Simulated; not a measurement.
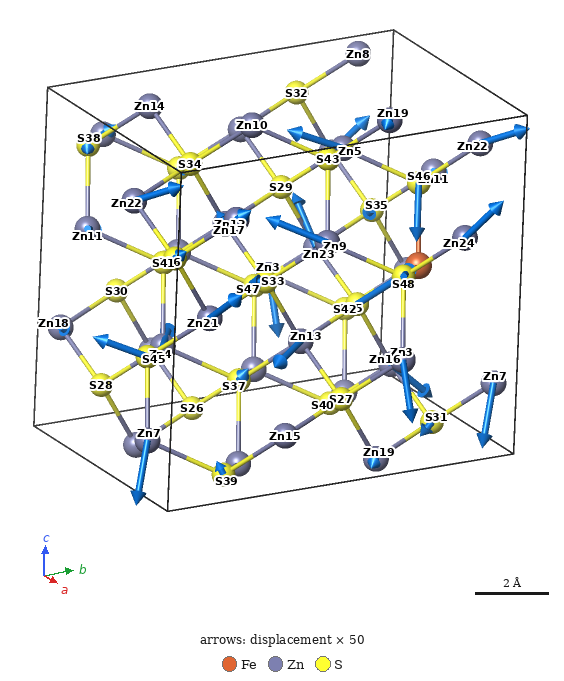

A relaxation of a defect cell of composition Zn₂₃FeS₂₄ (cell charge +1). The starting structure is drawn; blue arrows show the displacements, magnified 50 times.

Style: ball-and-stick. Shown: the cell of the calculation, slightly off an axis.

Case: Fe on a Zn site (b), charge +1, atoms relaxed at the host's cell.

Theory: DFT PBE, scalar-relativistic, plane waves, PAW. Settings: plane-wave cutoff 420 eV; k-point mesh 2 × 2 × 2; occupations gaussian; smearing width 0.01 eV; mesh shifted by (0.5, 0.5, 0.5); collinear spin; atoms relaxed in a fixed cell; force threshold 0.025 eV/Å; at most 45 steps.

### What did the optimiser do to the structure, and how much energy did it gain?

The largest move is that of an S atom, 0.039 Å along [1 1 1]. By element the largest moves are S 0.039 Å, Zn 0.037 Å, Fe 0.005 Å. The cell doesn't change. Some distances before and after: S–Zn 2.360 → 2.406 Å, Fe–S 2.344 → 2.299 Å, S–Zn 2.357 → 2.345 Å. After 2 accepted moves (3 points after the start) the energy has fallen by 98.3 meV per cell of the calculation. Largest force component: 0.52 eV/Å at the start, 0.015 eV/Å at the end. 1 step only repeated the SCF at the same geometry. The run took 2 min on 4 threads of Intel(R) Xeon(R) 6975P-C (Granite Rapids), with other jobs on the host, peak memory 4.8 GiB.

Limits of the set-up: the cell is charged, on a uniform background, and energies carry no finite-size correction.
